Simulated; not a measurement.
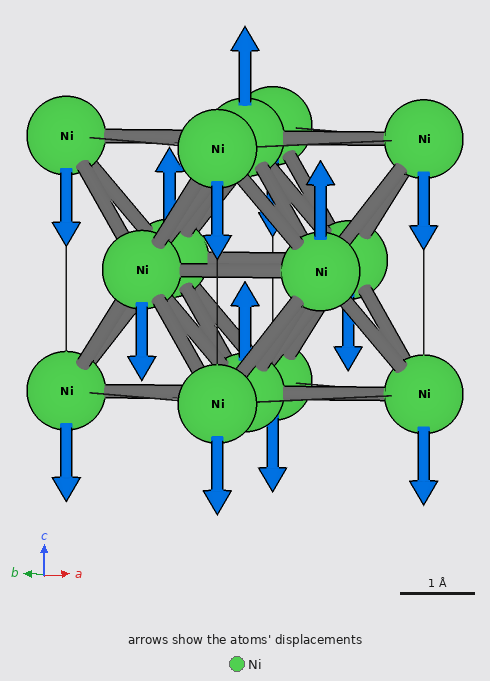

Lattice vibrations of solid Ni, space group Fm-3m (No. 225), at the zone centre of a doubled cell. The levels lie at 225 (×2), 303 cm⁻¹. One mode is drawn. The blue arrows are the displacements of the atoms (eigenvector over the root of the mass), of arbitrary overall length and sign. A ball-and-stick model of the conventional cell (2 times the calculation's cell), seen from a free direction. Lengths and directions refer to the drawn axes.

Theory: DFT PBEsol, scalar-relativistic, plane waves, PAW. Settings: plane-wave cutoff 420 eV; k-point mesh 24 × 24 × 18; occupations gaussian; smearing width 0.15 eV; collinear spin.

To which level does it belong?

Answer. The level at 225 cm⁻¹. This is a doubly degenerate mode (one member of the set is drawn), the lowest level (the three translations aside). All motion is along c; atoms of one kind move against one another, with no net shift of their sublattice. It changes sign from one half of the doubled cell to the other: it belongs to the zone boundary, q = (0, 1/2, 1/2) in the reciprocal vectors of the undoubled cell.

Cost: the PBEsol phonon run behind this took 55 s on 2 threads of AMD EPYC 9R45 (Zen 5), with a peak memory of 1.9 GiB. Launch command: `dft run input.yaml --threads 2 --pin off --max-ram 5120MiB --backend cpu --events-out ev --progress --plain --runs-dir out`. The host was shared, and the program was a development build.
